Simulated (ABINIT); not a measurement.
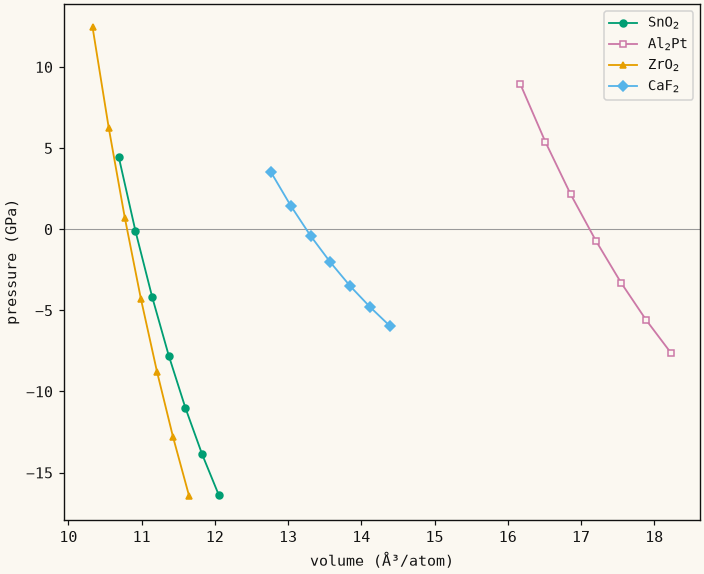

The plot gives the computed pressure against volume, with one curve for each compound, for Al₂Pt, CaF₂, SnO₂ and ZrO₂ (all in space group Fm-3m (No. 225)).

Calculation (ABINIT 10.8.3): plane-wave DFT, no spin polarisation; energies at scaled volumes of the given cell, shape and fractions fixed, counted from the fit's minimum, third-order Birch-Murnaghan fit. Level: PBEsol.

```tsv
setting	value
occupations	Fermi–Dirac
smearing width	0.05 eV
potentials	JTH PAW PBE v2.0
```

Settings that differ: SnO2: wave cutoff 626 eV, k mesh 9×9×9; Al2Pt: wave cutoff 435 eV, k mesh 8×8×8; ZrO2: wave cutoff 626 eV, k mesh 9×9×9; CaF2: wave cutoff 626 eV, k mesh 8×8×8.

Give the values behind the plot as a table.

SnO₂:
| volume (Å³/atom) | pressure (GPa) |
| --- | --- |
| 10.69 | 4.43 |
| 10.92 | −0.12 |
| 11.14 | −4.17 |
| 11.37 | −7.80 |
| 11.60 | −11.02 |
| 11.83 | −13.87 |
| 12.05 | −16.38 |

Al₂Pt:
| volume (Å³/atom) | pressure (GPa) |
| --- | --- |
| 16.17 | 8.96 |
| 16.51 | 5.38 |
| 16.86 | 2.16 |
| 17.20 | −0.70 |
| 17.55 | −3.29 |
| 17.89 | −5.60 |
| 18.23 | −7.66 |

ZrO₂:
| volume (Å³/atom) | pressure (GPa) |
| --- | --- |
| 10.33 | 12.43 |
| 10.55 | 6.26 |
| 10.77 | 0.71 |
| 10.99 | −4.29 |
| 11.21 | −8.78 |
| 11.43 | −12.82 |
| 11.65 | −16.46 |

CaF₂:
| volume (Å³/atom) | pressure (GPa) |
| --- | --- |
| 12.76 | 3.53 |
| 13.04 | 1.45 |
| 13.31 | −0.41 |
| 13.58 | −2.05 |
| 13.85 | −3.52 |
| 14.12 | −4.81 |
| 14.39 | −5.98 |

Keep in mind: pressures at fixed basis lie under the slope of the energies; spin-orbit coupling left out, heavy elements (Al2Pt).

Cost: 4 timed runs behind this (PBEsol equation of state; inputs of 3 atoms) needed 2.8 to 5.2 min of wall time each, on one thread of Arm Neoverse N1 or Arm Neoverse V2. Launch command: `abinit run.abi > log 2>&1`. The hosts were shared with other jobs, which can slow a run.
